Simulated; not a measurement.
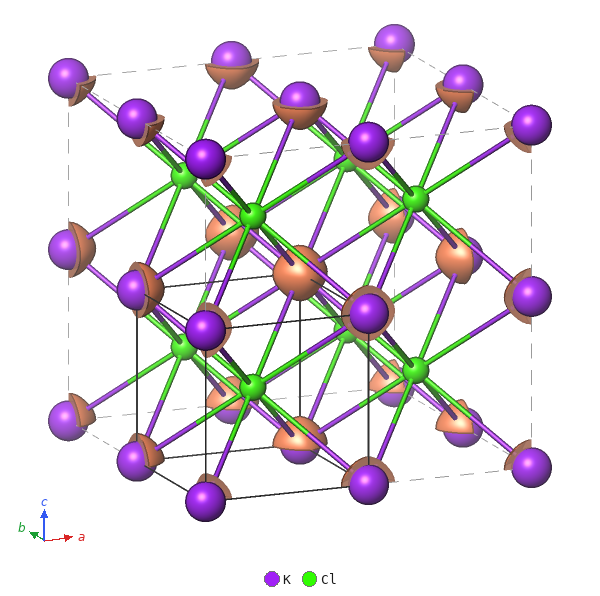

Bond-valence mismatch map for K+ in KCl (Pm-3m, No. 221): the orange surface encloses the points where |V − 1| < 0.4 v.u. (2×2×2 cells, view slightly off an axis). Pale faces close the region where the drawn box cuts it.

At each point the valence sum V of a K+ ion is computed from the anions within 5 Å (s = exp((R0 − d)/b), R0 fitted to published crystal structures with b = 0.37 Å; R0: K+–Cl 2.509 Å). The other K+ ions are ignored. This is an empirical screen for pathways, not an energy calculation.

Source of the atomic positions: a calculation's input that goes back to an entry of the Crystallography Open Database (an earlier step may have relaxed or displaced it).

```cif
data_structure
_symmetry_space_group_name_H-M 'P 1'
_symmetry_Int_Tables_number 1
_cell_length_a 3.7708
_cell_length_b 3.7708
_cell_length_c 3.7708
_cell_angle_alpha 90.000
_cell_angle_beta 90.000
_cell_angle_gamma 90.000
_cell_volume 53.62
loop_
_atom_site_label
_atom_site_type_symbol
_atom_site_fract_x
_atom_site_fract_y
_atom_site_fract_z
_atom_site_occupancy
K1 K 0.00000 0.00000 0.00000 1
Cl1 Cl 0.50000 0.50000 0.50000 1
```

Question: What pathways for K+ does the map suggest at this level (counting the regions that come within 0.6 Å of a K site)?

Answer: No path at this level: the regions are isolated pockets that do not connect across cells.

Question: At which mismatch do paths open?

Answer: No path opens below 0.7 v.u. These are grid estimates, good to about 0.1 v.u.

Question: What is the valence sum at the K sites themselves?

Answer: 1.04 v.u., against the formal 1.

Cost: a run of the calculation behind this (2 atoms in its input) needed 16 s (wall time) on one NVIDIA H100 GPU, with 2 threads of AMD EPYC 7R13 (Zen 3). The host was shared, so the time is rough. The program was a development build.
